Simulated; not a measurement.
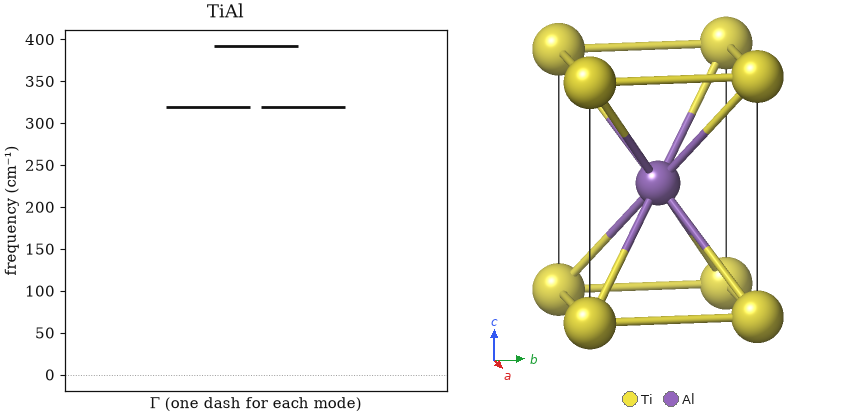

The plot gives the computed zone-centre optical phonon frequencies (the three acoustic modes are left out) for TiAl, space group P4/mmm (No. 123). The conventional cell is drawn beside the plot.

Structure:
```
Ti Al
1.0
     2.69227    0.00000    0.00000
     0.00000    2.69227    0.00000
     0.00000    0.00000    3.87500
Ti Al
1 1
Direct
  0.00000 0.00000 0.00000
  0.50000 0.50000 0.50000
```

Calculation: harmonic phonon frequencies at the zone centre with atoms at rest in the given cell, without the long-range term of polar modes, the three translations left out, imaginary frequencies are negative; plane waves with PAW datasets, Γ-centred k mesh. Level: PBE, no spin polarisation.

wave cutoff 420 eV; k mesh 16×16×10; occupations Fermi–Dirac; smearing width 0.15 eV; pressure 22 GPa; phonon method linear response.

Question: Are there unstable modes?

Answer: No frequency is imaginary, so the structure is stable to these displacements (zone-boundary modes weren't tested here).

Question: What is the highest frequency?

Answer: The highest mode lies at 391.3 cm⁻¹.

Question: List the optical modes with their degeneracies.

Answer: 318.8 (×2), 391.3 cm⁻¹.

Note: metal sensitive to the k mesh.

Cost: the PBE phonon run behind this needed 57 s of wall time on one thread of AMD EPYC 7R43 (Zen 3), with a peak memory of 0.84 GiB. Command: `dft run input.yaml --threads 1 --pin off --max-ram 3072MiB --backend cpu --events-out ev --progress --plain --runs-dir out`. The host was shared with other jobs. The program was a development build.
